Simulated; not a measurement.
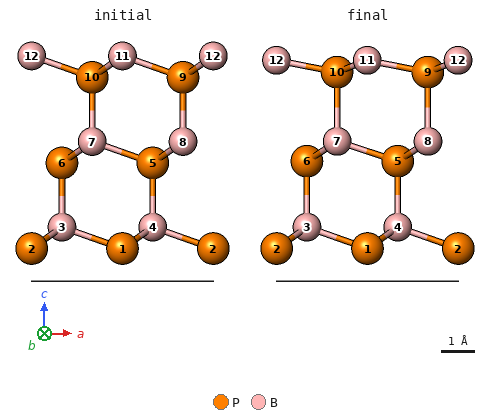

The structure of a slab of composition BP (cut from the F-43m phase) before (left) and after (right) a constrained relaxation, at one scale.

The picture is a ball-and-stick view of the 1 × 3 repeat of the cell, outlined in the plane, without the vacuum, seen along the b axis.

Case: lower part held, upper part relaxed from the bulk's places. The slab is the (1 1 1) face of BP. 4 atoms are held fixed.

Method: DFT PBEsol, scalar-relativistic, plane waves, PAW. (plane-wave cutoff 420 eV; k-point mesh 5 × 9 × 1; occupations gaussian; smearing width 0.05 eV; no spin polarisation; dipole correction; atoms relaxed in a fixed cell; force threshold 0.02 eV/Å; at most 90 steps)

Question: Describe what moved and what it gained.

Answer: Over 4 geometry steps the energy falls by 0.628 eV per cell of the calculation. The largest force component left free by the constraints goes from 2.6 to 0.013 eV/Å. The largest moves, 0.16 Å, are those of P9 and P10. P9 goes along the normal (+c). Largest moves by element: P 0.16 Å, B 0.13 Å. The lattice vectors keep their values. Near-neighbour distances that change, for instance: B7–P10 1.957 → 2.110 Å, P10–B11 1.957 → 1.880 Å, B3–P6 1.957 → 2.009 Å, P5–B7 1.957 → 1.942 Å. Bond angles that change, for instance: B8–P9–B11 109.5° → 101.2°, P9–B11–P10 109.5° → 116.4°, B11–P9–B12 109.5° → 116.4°. Cost: 44 s on 2 threads of Intel(R) Xeon(R) 6975P-C (Granite Rapids) (shared host), peak memory 0.74 GiB.
